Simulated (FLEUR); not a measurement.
## GaN: 7 runs along one coordinate

System: GaN (4 atoms in the cell).
Method: Kohn-Sham DFT of a periodic cell, PBEsol, all-electron, no spin polarisation (FLEUR MaX-R8.1 (later development tree)).

The 7 runs differ only in the geometry, by an even scaling of the cell at fixed fractional positions. The structure derives from an entry of the Crystallography Open Database.

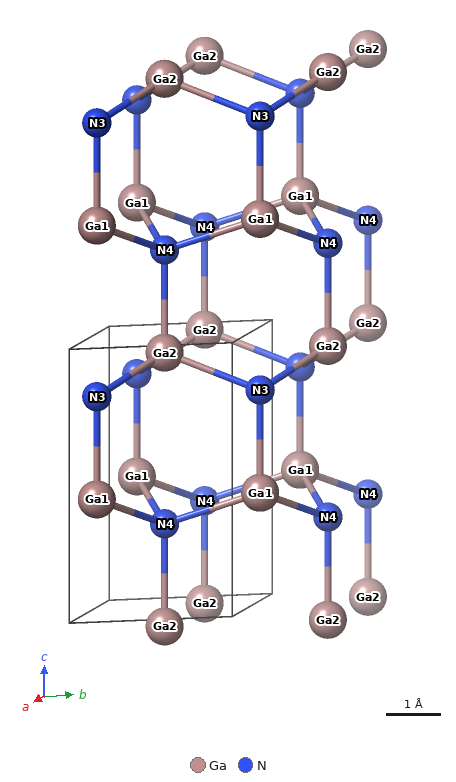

Figure 1. The structure of run 4 (ball-and-stick view of the cell of the calculation, repeated 2 × 2 × 2, seen slightly off an axis; atoms are numbered from 1 in the order of the input).

## Input of run 4
```
<?xml version="1.0" encoding="UTF-8" standalone="no"?>
<fleurInput fleurInputVersion="0.39">
   <comment>
      GaN                                                                                                 
   </comment>
   <calculationSetup>
      <cutoffs Kmax="5.27" Gmax="16.3" GmaxXC="16.3" numbands="0"/>
      <scfLoop itmax="60" minDistance="0.00001" maxIterBroyd="15" imix="Anderson" alpha="0.05" precondParam="0.0" spinf="2.0" sdNocoIR="T"/>
      <coreElectrons ctail="T" frcor="F" kcrel="0" coretail_lmax="0"/>
      <xcFunctional name="PBEs" relativisticCorrections="F"/>
      <magnetism jspins="1"/>
      <soc l_soc="F" theta="0.0" phi="0.0" spav="F"/>
      <expertModes spex="0" secvar="F"/>
      <geometryOptimization l_f="F" forcealpha="1.0" forcemix="BFGS" epsdisp="0.00001" epsforce="0.00001"/>
      <ldaU l_linMix="F" mixParam="0.05" spinf="1.0"/>
   </calculationSetup>
   <cell>
      <bzIntegration valenceElectrons="52.0" mode="hist" fermiSmearingEnergy="0.00183747">
         <kPointListSelection listName="default-1"/>
         <!-- k-points included here -->
         <xi:include xmlns:xi="http://www.w3.org/2001/XInclude" href="kpts.xml"> </xi:include>
      </bzIntegration>
      <!-- symmetry operations included here -->
      <xi:include xmlns:xi="http://www.w3.org/2001/XInclude" href="sym.xml"> </xi:include>
      <bulkLattice scale="1.0">
         <bravaisMatrix>
            <row-1>    6.0093290762280001     0.0000000000000000     0.0000000000000000</row-1>
            <row-2>   -3.0046645381140000     5.2042316396486976     0.0000000000000000</row-2>
            <row-3>    0.0000000000000000     0.0000000000000000     9.7623251596836003</row-3>
         </bravaisMatrix>
      </bulkLattice>
   </cell>
   <atomSpecies>
      <species name="Gallium (Ga)" element="Ga" atomicNumber="31">
         <mtSphere radius="1.86" gridPoints="635" logIncrement="0.019"/>
         <atomicCutoffs lmax="8" lnonsphr="8"/>
         <electronConfig flipSpins="F">
            <coreConfig>(1s1/2) (2s1/2) (2p1/2) (2p3/2)</coreConfig>
            <valenceConfig>(3s1/2) (3p1/2) (3p3/2) (4s1/2) (3d3/2) (3d5/2) (4p1/2) (4p3/2)</valenceConfig>
            <stateOccupation state="(4p1/2)" spinUp="0.166667" spinDown="0.166667"/>
            <stateOccupation state="(4p3/2)" spinUp="0.333333" spinDown="0.333333"/>
         </electronConfig>
         <energyParameters s="4" p="4" d="3" f="4"/>
         <lo type="SCLO" l="0" n="3" eDeriv="0"/>
         <lo type="SCLO" l="1" n="3" eDeriv="0"/>
         <lo type="SCLO" l="1" n="3" eDeriv="1"/>
         <lo type="HELO" l="2" n="4" eDeriv="0"/>
         <lo type="HELO" l="2" n="4" eDeriv="1"/>
         <lo type="SCLO" l="3" n="4" eDeriv="2"/>
      </species>
      <species name="Nitrogen (N)" element="N" atomicNumber="7">
         <mtSphere radius="1.42" gridPoints="487" logIncrement="0.021"/>
         <atomicCutoffs lmax="8" lnonsphr="8"/>
         <electronConfig flipSpins="F">
            <coreConfig>(1s1/2)</coreConfig>
            <valenceConfig>(2s1/2) (2p1/2) (2p3/2)</valenceConfig>
            <stateOccupation state="(2p1/2)" spinUp="0.500000" spinDown="0.500000"/>
            <stateOccupation state="(2p3/2)" spinUp="1.000000" spinDown="1.000000"/>
         </electronConfig>
         <energyParameters s="2" p="2" d="3" f="4"/>
         <lo type="SCLO" l="0" n="2" eDeriv="2"/>
         <lo type="SCLO" l="1" n="2" eDeriv="2"/>
         <lo type="SCLO" l="2" n="3" eDeriv="2"/>
      </species>
   </atomSpecies>
   <atomGroups>
      <atomGroup species="Gallium (Ga)">
         <relPos label="                   1">-1.000/3.000 1.000/3.000 1.000/2.000</relPos>
         <relPos label="                   2">1.000/3.000 -1.000/3.000 .0000000000</relPos>
         <force calculate="T" relaxXYZ="TTT"/>
      </atomGroup>
      <atomGroup species="Nitrogen (N)">
         <relPos label="                   3">-1.000/3.000 1.000/3.000 -1.000/8.000</relPos>
         <relPos label="                   4">1.000/3.000 -1.000/3.000 3.000/8.000</relPos>
         <force calculate="T" relaxXYZ="TTT"/>
      </atomGroup>
   </atomGroups>
   <output dos="F" band="F" slice="F">
      <checks vchk="F" cdinf="F"/>
      <bandDOS minEnergy="-.5*Htr" maxEnergy="0.5*Htr" sigma="0.015" storeEVData="T"/>
      <vacuumDOS vacdos="F" integ="F" star="F" nstars="0" locx1="0.0" locy1="0.0" locx2="0.0" locy2="0.0" nstm="0" tworkf="0.0"/>
      <unfoldingBand unfoldBand="F" supercellX="1" supercellY="1" supercellZ="1"/>
      <plotting iplot="0" polar="F">
         <plot TwoD="T" vec1="  1.0  0.0  0.0" vec2="  0.0  1.0  0.0" vec3="  0.0  0.0  1.0" zero="  0.0  0.0  0.0" file="plot"/>
      </plotting>
      <chargeDensitySlicing numkpt="0" minEigenval="0.0" maxEigenval="0.0" nnne="0" pallst="F"/>
      <specialOutput eonly="F"/>
      <moessbauerParams electricFieldGradient="T" isomerShift="T" coreHyperfine="T" valenceHyperfine="T"/>
      <magneticCircularDichroism mcd="F" energyLo="-10.0" energyUp="0.0"/>
   </output>
  <!-- We include the file relax.xml here to enable relaxations (see documentation) -->
  <xi:include xmlns:xi="http://www.w3.org/2001/XInclude" href="relax.xml"> <xi:fallback/> </xi:include>
</fleurInput>
```

Command:
```bash
inpgen -f crystal.txt -profile fastHighL; mpirun -n 4 fleur_MPI -pe_per_kpt 1
```

Run 2 has the same physical settings and fractional positions; its lattice vectors (Å) are:
```
   3.137022    0.000000    0.000000
  -1.568511    2.716741    0.000000
   0.000000    0.000000    5.096181
```

## Results, with one run withheld

```tsv
run	volume per atom (Å³)	free energy per atom, from the lowest run given (meV)	gap on the mesh (eV)
1	10.632	31.58	2.33
2	10.858	?	?
3	11.084	4.27	2.06
4	11.310	0.00	1.92
5	11.537	1.23	1.79
6	11.763	7.35	1.66
7	11.989	17.90	1.54
```

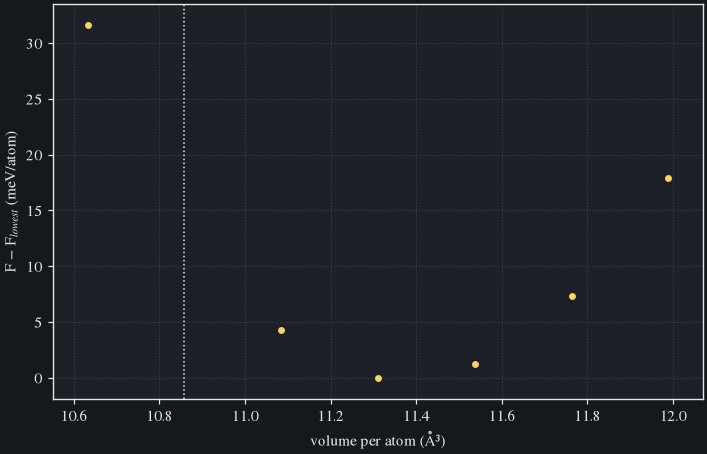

Figure 2. Free energy per atom of the runs given; the dotted line marks run 2.

Fit the runs given and predict run 2.

A cubic polynomial in V^(−2/3) (the Birch–Murnaghan form), fitted to the 6 runs given, misses them by at most 0.01 meV per atom. With x = V^(−2/3) − 0.19776 Å⁻², it reads F = −0.17925 − 4.1296 x + 3.8542e+05 x² + 2.2725e+05 x³ (meV per atom). At run 2 it gives 14.56 meV per atom, and the run itself gives 14.57. The fit has its minimum at 11.370 Å³ per atom, where V d²F/dV² gives 189 GPa. Cell shape and fractional positions are held, so this is the stiffness under even scaling; the relaxed bulk modulus wasn't computed. The gap on the mesh goes, without turning, from 2.33 eV in run 1 to 1.54 eV in run 7; run 2 has 2.19 eV. These are gaps of this functional on this mesh, which can miss the band edges; they aren't the measured gap.

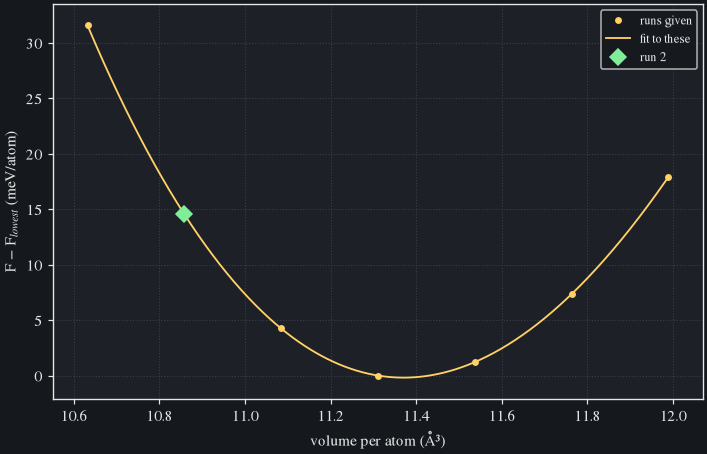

Figure 3. The fit and the withheld run.

## Output (run 2)
```
Welcome to FLEUR        (www.flapw.de)
      MaX-Release 8.1          (www.max-centre.eu)

 ========== k-point set info ==========
 Selected k-point list: default-1
 k-point list type: mesh
 10 x 10 x 5
 Number of k points: 42

 ------------Calculation Setup---------------------------
 Number of MPI-tasks      :            4
 Number of PE/node        :            4
 Number of OMP-threads    :            1
 Using exactly            1  PE per kpt
 k-points in parallel     :            4
 pe's per k-point         :            1
 No of k-point loops      :           10
 Info/Warning             : your k-point parallelism is not fully load-balanced
 Using exactly            1  PE per kpt
 Using exactly            1  PE per kpt
 Using exactly            1  PE per kpt
 Eigenvalue solver        :       lapack
 Number of basis functions:          912
 Approximate size of matrices (H+S) per k-point:         0.025 GB
 --------------------------------------------------------

 Iteration:     1   Distance:      25.64995632 me/bohr^3

 Iteration:     2   Distance:      22.10223463 me/bohr^3

 Iteration:     3   Distance:       8.27264602 me/bohr^3

 Iteration:     4   Distance:       4.58797323 me/bohr^3

 Iteration:     5   Distance:       3.32321750 me/bohr^3

 Iteration:     6   Distance:       0.35293397 me/bohr^3

 Iteration:     7   Distance:       0.32752672 me/bohr^3

 Iteration:     8   Distance:       0.03307230 me/bohr^3

 Iteration:     9   Distance:       0.02028202 me/bohr^3

 Iteration:    10   Distance:       0.00284498 me/bohr^3

 Iteration:    11   Distance:       0.00040643 me/bohr^3

 Iteration:    12   Distance:       0.00033963 me/bohr^3

 Iteration:    13   Distance:       0.00006721 me/bohr^3

 Iteration:    14   Distance:       0.00003675 me/bohr^3

 Iteration:    15   Distance:       0.00000297 me/bohr^3

 ********************************************************************
 Run finished successfully
 Stop message:
   all done
 ********************************************************************
```

Wall-clock times with 4 atoms in the input: PBEsol single point, 58 s; PBEsol equation of state (6 runs), 51 to 67 s each. They ran on 4 MPI ranks of Intel Xeon 6975P-C (Granite Rapids). The times give a sense of scale, and aren't a controlled comparison. The hosts were shared with other jobs.
